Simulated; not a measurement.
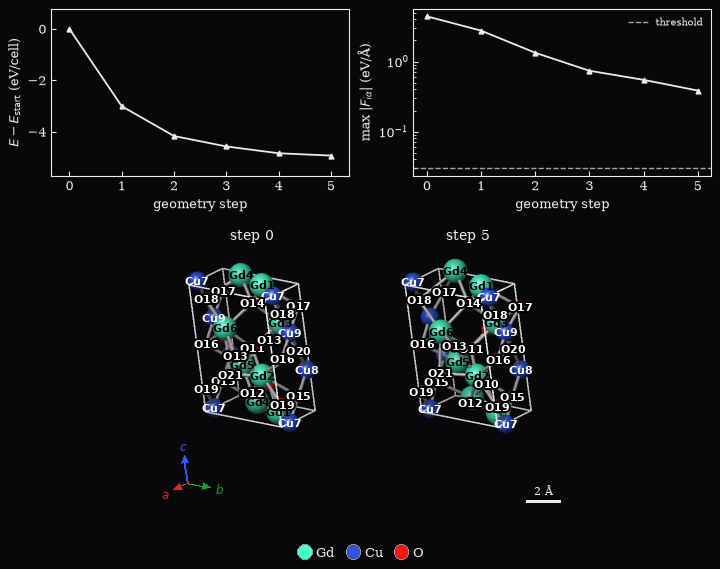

First and last geometry of a relaxation of a defect cell of composition Gd2CuO4, with the history of the run. The picture is a ball-and-stick view of the cell of the calculation, reduced to other axes (origin shifted), seen slightly off an axis. Lengths and directions refer to the drawn axes.

Atoms near the defect were shaken at random by about 0.04 Å in each direction, so part of the fall in energy undoes that.

Theory: DFT PBE, scalar-relativistic, plane waves, PAW.

The input:
```yaml
crystal:
  lattice:
    - [-3.907697648, -3.907697648, 0.0]
    - [-1.953848824, -1.953848824, 5.9887205827]
    - [-7.815395296, 3.907697648, 0.0]
  atoms:
    - { symbol: Gd, position: [0.326989528, 0.6918128654, 0.6641925577], spin: 7.47 }
    - { symbol: Gd, position: [0.984245209, 0.6981762487, 0.3333333333], spin: 7.47 }
    - { symbol: Gd, position: [0.6455077299, 0.7101655096, 0.0020799965], spin: 7.47 }
    - { symbol: Gd, position: [-0.0032358839, 0.2941505, 0.6673298229], spin: 7.47 }
    - { symbol: Gd, position: [0.6824214577, 0.3018237513, 0.3333333333], spin: 7.47 }
    - { symbol: Gd, position: [0.3487428625, 0.2993133592, 0.002736391], spin: 7.47 }
    - { symbol: Cu, position: [0.6666666667, 0.0, 0.6666666667] }
    - { symbol: Cu, position: [0.3333333333, 0.0, 0.3333333333] }
    - { symbol: Cu, position: [0.0, 0.0, 0.0] }
    - { symbol: O, position: [0.75, 0.5, 0.5] }
    - { symbol: O, position: [0.4166666667, 0.5, 0.1666666667] }
    - { symbol: O, position: [0.25, 0.5, 0.5] }
    - { symbol: O, position: [0.9166666667, 0.5, 0.1666666667] }
    - { symbol: O, position: [0.5833333333, 0.5, 0.8333333333] }
    - { symbol: O, position: [1.0, 0.0, 0.5] }
    - { symbol: O, position: [0.6666666667, 0.0, 0.1666666667] }
    - { symbol: O, position: [0.3333333333, 0.0, 0.8333333333] }
    - { symbol: O, position: [0.8333333333, 0.0, 0.8333333333] }
    - { symbol: O, position: [0.5, 0.0, 0.5] }
    - { symbol: O, position: [0.1666666667, 0.0, 0.1666666667] }
    - { symbol: O, position: [0.1402659599, 0.3555967235, 0.3417720591] }
basis:
  ecutwfc: 420
  xc_grid: 2
kpoints:
  mp_grid: { grid: [5, 5, 5], shift: [0.0, 0.0, 0.0] }
hamiltonian:
  xc: pbe
scf:
  occupations: { method: gaussian, width: 0.05 }
  lower_state_search: "off"
output:
  forces: true
  stress: false
  eigenvalues: true
  populations: true
  write_density: true
  write_potential: true
  elf: true
  volumetric_format: npy
magnetization:
  spin_polarized: true
relax:
  adjacent_minimum: "off"
  f_tol: 0.03
  max_steps: 40
```

Command:
```bash
dft run input.yaml --threads 8 --pin off --max-ram 14336MiB --backend cpu --events-out ev --progress --plain --runs-dir out
```

Question: What do the curves and the structures tell?

Answer: The run was cut off at its time limit before the relaxation converged, so the last structure is only a point on the way. Over 5 geometry steps the energy falls by 4.923 eV per cell of the calculation. The largest force component goes from 4.4 to 0.39 eV/Å. The largest moves, 0.62 Å, are those of O12 and O13. O13 goes along [−3 1 3]. By element the largest moves are O 0.62 Å, Gd 0.36 Å, Cu 0.15 Å. The lattice vectors keep their values. Some distances before and after: Gd5–O12 2.286 → 3.130 Å, Gd5–O21 2.722 → 2.326 Å, Gd5–O13 2.286 → 2.671 Å, Gd5–O21 (another image) 2.843 → 3.209 Å. Near contacts open, among them: Gd5–O12 (2.29 → 3.13 Å). Bond angles that change, for instance: Gd3–O13–Gd6 107.2° → 144.1°, Gd1–O12–Gd4 107.7° → 141.4°, Gd4–O17–Gd6 96.8° → 120.5°. Cost: 27 min on 8 threads of AMD EPYC 7R43 64-Core Processor (Zen 3) (shared host), peak memory 5.4 GiB.

| step | E − E(0), meV/atom | largest force component, eV/Å |
| --- | --- | --- |
| 0 | 0.00 | 4.4123 |
| 1 | -143.00 | 2.7630 |
| 2 | -198.23 | 1.3348 |
| 3 | -217.47 | 0.7385 |
| 4 | -230.09 | 0.5476 |
| 5 | -234.41 | 0.3854 |

Limits of the set-up: the periodic images lie only 5.5 Å apart, so the values are limited by the cell's size.
